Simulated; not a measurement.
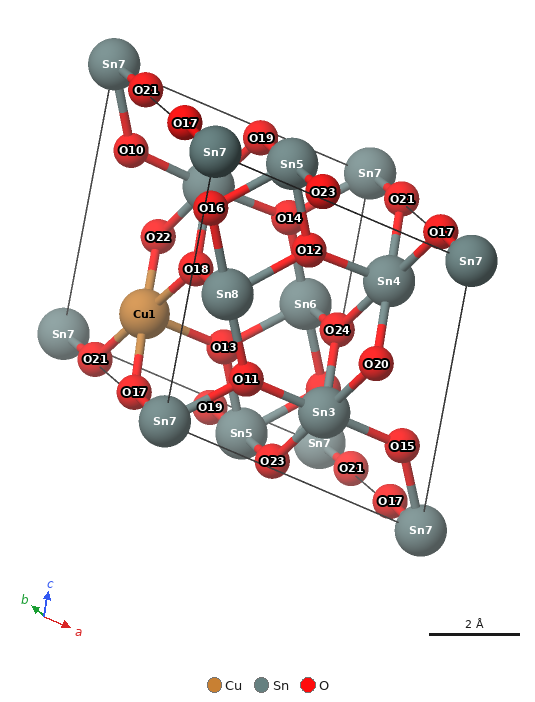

Fig. 1: The input geometry of run 1 (ball-and-stick view of the cell of the calculation, seen slightly off an axis; atoms are numbered from 1 in the order of the input). An atom can appear more than once, as a periodic image. Near neighbours in the periodic cell (some may lie outside the picture): Cu has 6 O at 2.00 to 2.11 Å; Sn has 6 O at 2.07 to 2.15 Å; O has 1 Cu at 2.00 to 2.11 Å and 2 Sn at 2.08 to 2.15 Å; O has 3 Sn at 2.07 to 2.10 Å.

# What a change does: geometry relaxation on CuSn$_{7}$O$_{16}$

System: CuSn$_{7}$O$_{16}$ (defect cell, 24 atoms in the cell, total charge −1).
Method of run 1: DFT PBE, scalar-relativistic, plane waves, PAW, spin-polarised.

The structure derives from a Materials Project entry. Text and figures count atoms from 1; the logs count them from 0 in places.

**The input, run 1**
```yaml
crystal:
  lattice:
    - [4.8271903452, -4.8271903452, 0.0]
    - [4.8271903452, 4.8271903452, 0.0]
    - [-4.8271903452, 0.0, 6.4763045089]
  atoms:
    - { symbol: Cu, position: [0.1210272128, 0.6255202785, 0.2491042121], spin: 2.0 }
    - { symbol: Sn, position: [0.3713948637, 0.8717459174, 0.7431095696] }
    - { symbol: Sn, position: [0.6249745333, 0.1253345901, 0.2502891594] }
    - { symbol: Sn, position: [0.8785658431, 0.3789156003, 0.7574550181] }
    - { symbol: Sn, position: [0.4998382731, 0.5001888614, 4.0898e-06] }
    - { symbol: Sn, position: [0.7501207245, 0.7504776634, 0.5005702549] }
    - { symbol: Sn, position: [0.0022691124, 0.0026263169, 0.0048702694] }
    - { symbol: Sn, position: [0.2476626407, 0.2480462247, 0.4956777803] }
    - { symbol: O, position: [0.8199180391, 0.6283911053, 0.2528945078] }
    - { symbol: O, position: [0.0684368515, 0.876717297, 0.7530561479] }
    - { symbol: O, position: [0.320185002, 0.1253295723, 0.250277106] }
    - { symbol: O, position: [0.5656462263, 0.3739362908, 0.7475075935] }
    - { symbol: O, position: [0.4316967189, 0.6280439281, 0.2516666708] }
    - { symbol: O, position: [0.6842959543, 0.8767123664, 0.7530538842] }
    - { symbol: O, position: [0.9297589305, 0.125327452, 0.2502762536] }
    - { symbol: O, position: [0.1815350626, 0.3739472476, 0.7475183059] }
    - { symbol: O, position: [0.0051135179, 0.3160967862, 0.0121275528] }
    - { symbol: O, position: [0.2462974546, 0.5560373031, 0.4897386149] }
    - { symbol: O, position: [0.4981232011, 0.8059720252, -0.0034344968] }
    - { symbol: O, position: [0.7518440106, 0.0596780208, 0.5040027779] }
    - { symbol: O, position: [0.0030313989, 0.6958620537, 0.0100412119] }
    - { symbol: O, position: [0.2476841442, 0.929814077, 0.4884702923] }
    - { symbol: O, position: [0.4981347415, 0.1909938354, -0.0034266853] }
    - { symbol: O, position: [0.7518401754, 0.4446939879, 0.5040047001] }
  host:
    lattice:
      - [4.8271903452, 0.0, 0.0]
      - [0.0, 4.8271903452, 0.0]
      - [0.0, 0.0, 3.2381522545]
    atoms:
      - { symbol: Sn, position: [0.5, 0.5, 0.5] }
      - { symbol: Sn, position: [0.0, 0.0, 0.0] }
      - { symbol: O, position: [0.1934234766, 0.8065765234, 0.5] }
      - { symbol: O, position: [0.8065765234, 0.1934234766, 0.5] }
      - { symbol: O, position: [0.3065765234, 0.3065765234, 0.0] }
      - { symbol: O, position: [0.6934234766, 0.6934234766, 0.0] }
total_charge: -1
basis:
  ecutwfc: 420
  xc_grid: 2
kpoints:
  mp_grid: { grid: [3, 3, 3], shift: [0.0, 0.0, 0.0] }
hamiltonian:
  xc: pbe
scf:
  occupations: { method: gaussian, width: 0.01 }
output:
  forces: true
  stress: false
  eigenvalues: true
  populations: true
  charged_corrections:
    defect_position: [0.125, 0.625, 0.25]
    epsilon: [[14.0248, 0.0, 0.0], [0.0, 14.0248, 0.0], [0.0, 0.0, 10.8937]]
  write_density: true
  write_potential: true
  elf: true
  volumetric_format: npy
magnetization:
  spin_polarized: true
relax:
  adjacent_minimum: "off"
  f_tol: 0.025
  max_steps: 45
```

Launched with:
```bash
dft run input.yaml --threads 4 --pin off --max-ram 10240MiB --backend cpu --events-out ev --progress --plain --runs-dir out
```

Hardware: 4 threads of Arm Neoverse V1, 24 GiB of memory available, shared host.

**Output, shortened to warnings, some set-up lines, iterations and results (run 1)**
```
Basis set: ecut = 420 eV, 5921 PW (Γ), exchange–correlation on 96×96×108 points (8 copies of the dense FFT grid, shifted against one another)
Symmetry: 1 space group operations
k-points: 14 of 27 (time reversal used)
Initial density: superposition of atomic densities (chi_scale 0.1, normalization cell, long waves kept (reshape's long-wave potential 0.03 eV rms))
[...]
SCF iter   1: F=—  HF=-57860.539692 eV  |F-HF|=—  |Δ(HF+E_count)|=         —  Δρ=5.12e-2 (↑5.12e-2 ↓3.90e-2)  dr2=1.58e1  dr2_m=5.89e-1  M=2.000 μB ∫|m|=2.018 μB  β_m=0.30  …
SCF iter   2: F=—  HF=-57859.132948 eV  |F-HF|=—  |Δ(HF+E_count)|=    1.41e0  Δρ=5.09e-2 (↑3.16e-2 ↓5.09e-2)  dr2=5.13e0  dr2_m=2.94e0  M=1.407 μB ∫|m|=1.442 μB  β_m=0.30  …
SCF iter   3: F=—  HF=-57858.846336 eV  |F-HF|=—  |Δ(HF+E_count)|=   2.87e-1  Δρ=2.56e-2 (↑2.56e-2 ↓2.02e-2)  dr2=3.29e0  dr2_m=1.90e-1  M=2.000 μB ∫|m|=2.031 μB  β_m=0.30  …
SCF iter   4: F=—  HF=-57858.593558 eV  |F-HF|=—  |Δ(HF+E_count)|=   2.53e-1  Δρ=1.92e-2 (↑1.33e-2 ↓1.92e-2)  dr2=5.19e-1  dr2_m=5.66e-1  M=1.782 μB ∫|m|=1.831 μB  β_m=0.30  …
SCF iter   5: F=—  HF=-57858.610244 eV  |F-HF|=—  |Δ(HF+E_count)|=   1.67e-2  Δρ=8.82e-3 (↑8.82e-3 ↓5.94e-3)  dr2=6.44e-2  dr2_m=1.36e-1  M=1.882 μB ∫|m|=1.940 μB  β_m=1.00  …
[... 40 lines ...]
SCF iter   3: F=—  HF=-57858.795767 eV  |F-HF|=—  |Δ(HF+E_count)|=   1.96e-7  Δρ=5.86e-6 (↑3.09e-6 ↓5.86e-6)  dr2=1.97e-7  dr2_m=1.42e-8  M=2.000 μB ∫|m|=2.123 μB  β_m=0.59  …
SCF iter   4: F=-57858.795767 eV  HF=-57858.795767 eV  |F-HF|=6.87e-8  |Δ(HF+E_count)|=   1.97e-8  Δρ=4.64e-6 (↑1.08e-6 ↓4.64e-6)  dr2=6.06e-8  dr2_m=1.05e-8  M=2.000 μB …
SCF iter   5: F=-57858.795767 eV  HF=-57858.795767 eV  |F-HF|=8.23e-9  |Δ(HF+E_count)|=   7.58e-9  Δρ=1.58e-6 (↑6.68e-7 ↓1.58e-6)  dr2=1.16e-8  dr2_m=9.68e-10  M=2.000 μB …
SCF 5 converged in 5 iterations: F = -57858.795767 eV  dr2 = 1.16e-8
relax step   5: F+E_penalty+E_count = -57858.79576742 eV  Δ(F+E_penalty+E_count) = -2.126e-7 eV  max|allowed force component| = 1.237e-2 eV/Å  Δτ_max = 0.0000 Å  (5 SCF …
SCF converged after 5 iterations
Magnetization: 2.0000 μB (108.0000 up, 106.0000 down)
Absolute magnetization: 2.1199 μB (∫|ρ↑−ρ↓|, with the PAW one-centre terms)
Spin contamination: 0.0032 ħ² per cell (⟨S²⟩ above its minimum at these occupations)
Per-site moments (μB) at R_I (Å): [(0.9234666938130387, 0.8505249502937806), (0.00021631254873255652, 0.8518463271874614), (-1.2757917055051275e-5, 0.8589403138755627), (0.00021512629336972074, 0.8518396435685254), (0.0018878976344485945, 0.8582542545717374), (0.0018924851334518854, …
Free energy (F): -57858.795767 eV
Harris-Foulkes:  -57858.795767 eV  (|F-HF|=8.23e-9)
Internal energy: -57858.795558 eV  (E = F + TS)
E sigma→0 (E₀):  -57858.795663 eV
Entropy (-TS):   -0.000209 eV (-0.009 meV/atom)
Fermi energy:    8.437815 eV
--- Per-component energies (eV) ---
  E_band       = -1117.129746
  E_kinetic    = 4420.200495
  E_local      = -16668.973888  (includes V_loc(G=0)·N_el)
  E_nonlocal   = 946.183342
  E_hartree    = 8036.452255
  E_xc         = -3929.008236
  E_vxc        = -2276.393024  (∫ρ·V_xc dr)
  E_paw        = -33215.249611  (= ΣΔE_a)
  E_vpaw       = -3611.099768  (= ΣTr[D̂ρ^β])
  E_aug_tail   = 0.039556  (compensation charges beyond the density's cutoff)
  E_ewald      = -17448.439471
  E_smearing   = -0.000209  (= −TS)
  E_closure    = 0.000000  (closes the sum)
  E_deformation_potential = -16.359773  (in the stress; not in F)
  Σ components = -57858.795767   (vs F -57858.795767, Δ=0.00e0)
--- Forces (eV/Å), atoms counted from 1 ---
  atom   1  Cu     0.00025370     0.00102176     0.00552101
  atom   2  Sn     0.00076169    -0.00032455    -0.01019041
  atom   3  Sn     0.00008526    -0.00032261    -0.00044151
  atom   4  Sn     0.00019775    -0.00041398     0.00795162
  atom   5  Sn    -0.00019275    -0.00041727     0.00840486
  atom   6  Sn     0.00010451    -0.00026717    -0.00968791
  atom   7  Sn     0.00014208    -0.00001076     0.00704944
[...]
```

The input of run 2 differs as follows (lines with − go, lines with + come):
```diff
-total_charge: -1
+total_charge: 1
```

What does this change do to the results?

The total energies belong to different systems, so their difference says nothing on which is more stable or more accurate. The net moment of the cell goes from 2.00 to 0.15 μB. A charged cell is computed with a uniform neutralising background, so its energy and pressure depend on the cell and aren't those of a real crystal. The SCF takes 52 iterations over all geometry steps against 40.

**Output, shortened to warnings, some set-up lines, iterations and results (run 2)**
```
Basis set: ecut = 420 eV, 5921 PW (Γ), exchange–correlation on 96×96×108 points (8 copies of the dense FFT grid, shifted against one another)
Symmetry: 1 space group operations
k-points: 14 of 27 (time reversal used)
Initial density: superposition of atomic densities (chi_scale 0.1, normalization cell, long waves kept (reshape's long-wave potential 0.03 eV rms))
[...]
SCF iter   1: F=—  HF=-57878.217442 eV  |F-HF|=—  |Δ(HF+E_count)|=         —  Δρ=6.55e-2 (↑5.86e-2 ↓6.55e-2)  dr2=1.47e1  dr2_m=5.68e0  M=0.148 μB ∫|m|=0.607 μB  β_m=0.30  …
SCF iter   2: F=—  HF=-57876.079418 eV  |F-HF|=—  |Δ(HF+E_count)|=    2.14e0  Δρ=4.75e-2 (↑4.75e-2 ↓3.82e-2)  dr2=6.03e0  dr2_m=2.85e0  M=0.094 μB ∫|m|=0.646 μB  β_m=0.30  …
SCF iter   3: F=—  HF=-57875.343207 eV  |F-HF|=—  |Δ(HF+E_count)|=   7.36e-1  Δρ=3.58e-2 (↑2.16e-2 ↓3.58e-2)  dr2=2.34e0  dr2_m=1.60e0  M=0.152 μB ∫|m|=0.606 μB  β_m=0.30  …
SCF iter   4: F=—  HF=-57875.163472 eV  |F-HF|=—  |Δ(HF+E_count)|=   1.80e-1  Δρ=3.07e-2 (↑3.07e-2 ↓9.83e-3)  dr2=1.88e0  dr2_m=8.24e-1  M=0.071 μB ∫|m|=0.558 μB  β_m=0.30  …
SCF iter   5: F=—  HF=-57875.087417 eV  |F-HF|=—  |Δ(HF+E_count)|=   7.61e-2  Δρ=1.68e-2 (↑1.68e-2 ↓1.33e-2)  dr2=1.84e-1  dr2_m=5.77e-1  M=0.110 μB ∫|m|=0.403 μB  β_m=0.30  …
[... 50 lines ...]
SCF iter   8: F=—  HF=-57875.267109 eV  |F-HF|=—  |Δ(HF+E_count)|=   8.40e-8  Δρ=5.00e-6 (↑4.76e-6 ↓5.00e-6)  dr2=2.73e-7  dr2_m=6.49e-10  M=0.148 μB ∫|m|=0.168 μB  β_m=0.65  …
SCF iter   9: F=—  HF=-57875.267109 eV  |F-HF|=—  |Δ(HF+E_count)|=   2.48e-9  Δρ=2.86e-6 (↑2.79e-6 ↓2.86e-6)  dr2=1.20e-7  dr2_m=1.37e-10  M=0.148 μB ∫|m|=0.168 μB  β_m=0.70  …
SCF iter  10: F=-57875.267109 eV  HF=-57875.267109 eV  |F-HF|=3.63e-8  |Δ(HF+E_count)|=  8.80e-10  Δρ=1.64e-6 (↑1.59e-6 ↓1.64e-6)  dr2=4.65e-8  dr2_m=2.62e-11  M=0.148 μB …
SCF 4 converged in 10 iterations: F = -57875.267109 eV  dr2 = 4.65e-8
relax step   4: F+E_penalty+E_count = -57875.26710882 eV  Δ(F+E_penalty+E_count) = -8.779e-4 eV  max|allowed force component| = 1.026e-2 eV/Å  Δτ_max = 0.0048 Å  (10 SCF …
SCF converged after 10 iterations
Magnetization: 0.1481 μB (106.0741 up, 105.9259 down)
Absolute magnetization: 0.1680 μB (∫|ρ↑−ρ↓|, with the PAW one-centre terms)
Spin contamination: 0.0003 ħ² per cell (⟨S²⟩ above its minimum at these occupations)
Per-site moments (μB) at R_I (Å): [(-0.0018553909151503394, 0.8102418773064475), (-0.00020185021603661026, 0.8652508808837245), (-0.00018302319876411296, 0.8576248279858083), (-0.0002017713682207188, 0.8652507935052017), (-0.0002808362105132799, 0.8647238421219543), (-0.00028085193818395477, …
Free energy (F): -57875.267109 eV
Harris-Foulkes:  -57875.267109 eV  (|F-HF|=3.63e-8)
Internal energy: -57875.266278 eV  (E = F + TS)
E sigma→0 (E₀):  -57875.266693 eV
Entropy (-TS):   -0.000831 eV (-0.035 meV/atom)
Fermi energy:    7.974993 eV
--- Per-component energies (eV) ---
  E_band       = -1160.555826
  E_kinetic    = 4382.527473
  E_local      = -16746.482092  (includes V_loc(G=0)·N_el)
  E_nonlocal   = 935.334956
  E_hartree    = 8056.332978
  E_xc         = -3907.023226
  E_vxc        = -2247.732821  (∫ρ·V_xc dr)
  E_paw        = -33205.109202  (= ΣΔE_a)
  E_vpaw       = -3596.909375  (= ΣTr[D̂ρ^β])
  E_aug_tail   = 0.039295  (compensation charges beyond the density's cutoff)
  E_ewald      = -17390.886459
  E_smearing   = -0.000831  (= −TS)
  E_closure    = -0.000000  (closes the sum)
  E_deformation_potential = 16.359773  (in the stress; not in F)
  Σ components = -57875.267109   (vs F -57875.267109, Δ=0.00e0)
--- Forces (eV/Å), atoms counted from 1 ---
  atom   1  Cu     0.00119521     0.00029130     0.00046573
  atom   2  Sn     0.00265650    -0.00146238    -0.00799089
  atom   3  Sn     0.00050881     0.00071258    -0.00031914
  atom   4  Sn     0.00009506    -0.00185978     0.00726503
  atom   5  Sn    -0.00269719    -0.00028311    -0.00694981
  atom   6  Sn    -0.00084203     0.00212018     0.00718828
[...]
```

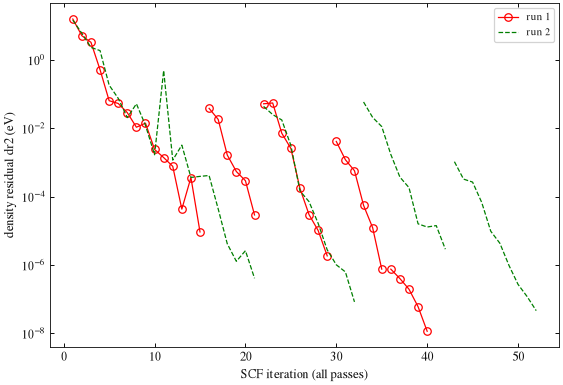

Fig. 2: Convergence of the two runs: density residual dr2 against the SCF iteration. A break in a curve parts two SCF passes. Run 1 takes 40 iterations in all, and run 2 takes 52.

**The two runs side by side**

| quantity | run 1 | run 2 |
| --- | --- | --- |
| outcome | converged | converged |
| free energy per atom (eV) | −2410.7832 | −2411.4695 |
| gap on the mesh (eV) | 0.00 | 0.00 |
| net moment of the cell (μB) | 2.00 | 0.15 |
| absolute moment of the cell (μB) | 2.12 | 0.17 |
| largest force (eV/Å) | 0.017 | 0.010 |
| SCF iterations | 40 | 52 |
| irreducible k-points | 14 | 14 |
| wall time (shared host) | 6.2 min | 7.1 min |

For both runs: The cell is charged and computed with a neutralising background, so its energy and pressure depend on the cell and aren't those of a real crystal. For run 2: Warnings: starting moments were lost or changed.
